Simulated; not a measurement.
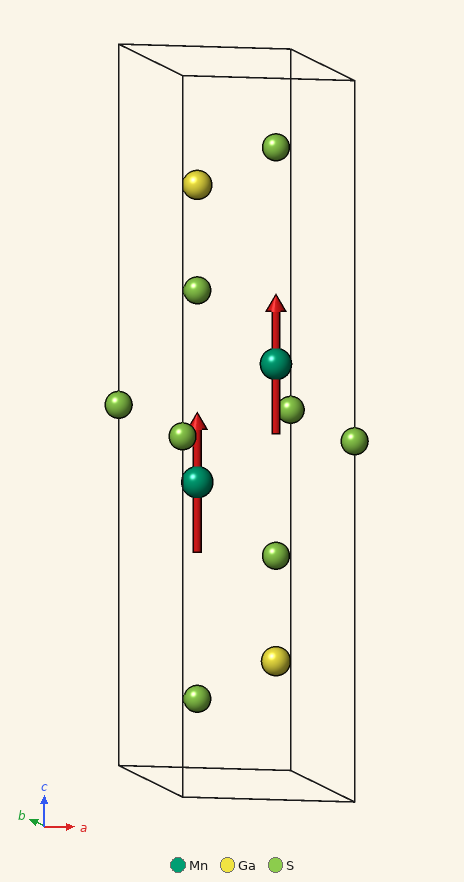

Crystal structure, spheres-only style, seen slightly off an axis. One simulation cell is framed, with atoms on its boundary repeated. Arrows are the site magnetic moments above 0.25 μB (those induced on non-metal atoms are left out); longer means larger, and red and blue are up and down (without spin-orbit coupling the axis itself is arbitrary).

This is the state reached for Mn2Ga2S5. Calculation details: DFT PBEsol, scalar-relativistic, plane waves, PAW; plane-wave cutoff 420 eV, 12×12×4 k-mesh, Gaussian smearing of 0.1 eV, collinear spins.

Question: What do the arrows say about the order?

Answer: Ferromagnetic (within this cell). Site moments: 2 Mn +3.7 μB. The net spin moment of the whole cell is 8.5 μB, including what lies between the atoms and on sites without an arrow.

The model was built from a structure listed in the Materials Project. Earlier steps of the study, as a rule a relaxation of our own, may have changed the cell and positions, so they can lie some per cent off the listed ones. An electronic-structure calculation with the program was run on it.

Timing: the run behind this (9 atoms in its input, 3 SCF iterations) took 4.4 min (wall time) on 2 threads of Intel Xeon Platinum 8259CL (Skylake/Cascade Lake), with a peak memory of 2 GiB. The host was shared with other jobs. The program was a development build.
